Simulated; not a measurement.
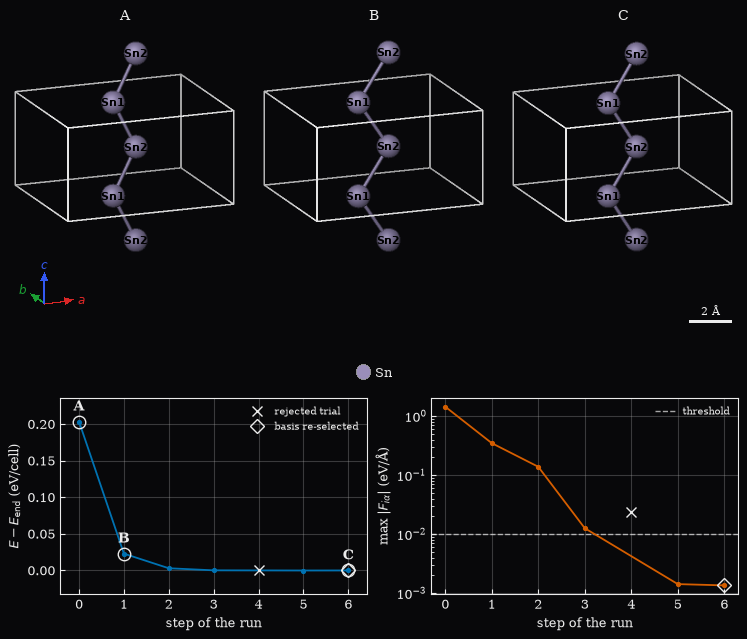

Frames of a relaxation of a wire of composition Sn, marked on the history of the run. Style: ball-and-stick. Shown: the cell of the calculation, with the vacuum cut short, slightly off an axis.

Case: zigzag chain of atoms.

The calculation used an electronic-structure code, DFT PBE, scalar-relativistic, plane waves, PAW.

Input
```yaml
crystal:
  lattice:
    - [10.2, 0.0, 0.0]
    - [0.0, 9.3, 0.0]
    - [0.0, 0.0, 4.6681073773]
  atoms:
    - { symbol: Sn, position: [0.4427928017, 0.5, 0.0], spin: 0.5 }
    - { symbol: Sn, position: [0.5572071983, 0.5, 0.5], spin: 0.5 }
basis:
  ecutwfc: 420
kpoints:
  mp_grid: { grid: [1, 1, 14] }
hamiltonian:
  xc: pbe
scf:
  occupations: { method: gaussian, width: 0.05 }
output:
  forces: true
  stress: true
  eigenvalues: true
  populations: true
  write_density: true
  write_potential: true
  elf: true
  volumetric_format: npy
magnetization:
  spin_polarized: true
relax:
  adjacent_minimum: "off"
  f_tol: 0.01
  max_steps: 45
  cell: { fix: [a, b, alpha, beta, gamma], stress_tol: 0.03 }
```

Launched with:
```bash
dft run input.yaml --threads 2 --pin off --max-ram 5120MiB --backend cpu --events-out ev --progress --plain --runs-dir out
```

Describe the path.

Over 4 accepted moves (6 points after the start) the energy falls by 0.204 eV per cell of the calculation. Largest force component: 1.4 eV/Å at the start, 0.0014 eV/Å at the end. The line search rejected the trial step at point 4 of the run, counted from 0. The SCF was repeated once at an unchanged geometry on a basis and grid sized afresh for the cell, which shifted the energy by 0.1 meV per cell of the calculation at most. The largest moves relative to the structure's centre, 0.15 Å, are those of Sn1 and Sn2. Along the periodic axis the drawn cell goes c 4.668 → 4.647 Å (−0.4 %). Among the contacts that change: Sn1–Sn2 2.610 → 2.745 Å. Bond angles that change, for instance: Sn2–Sn1–Sn2 126.9° → 115.7°. The program noted that the starting moments weren't kept. The run may lie on a higher electronic state than the lowest, so the end point isn't shown to be the ground-state structure. The run took 3 min on 2 threads of Intel(R) Xeon(R) Processor @ 2.50GHz (Skylake/Cascade Lake), with other jobs on the host, peak memory 0.69 GiB. Energy changes below include the shifts from bases selected anew. From step 0 to 1: Sn atoms move most (0.19 Å), energy −0.181 eV per cell of the calculation. From step 1 to 6: Sn atoms move most (0.05 Å), energy −23.0 meV per cell of the calculation.

```
step  E − E(0), meV/atom  largest force component, eV/Å                      note
   0                0.00                         1.4463                          
   1              -90.25                         0.3489                          
   2             -100.25                         0.1388                          
   3             -101.67                         0.0126                          
   4             -101.62                         0.0237                  rejected
   5             -101.79                         0.0014                          
   6             -101.76                         0.0014  same geometry, new basis
```
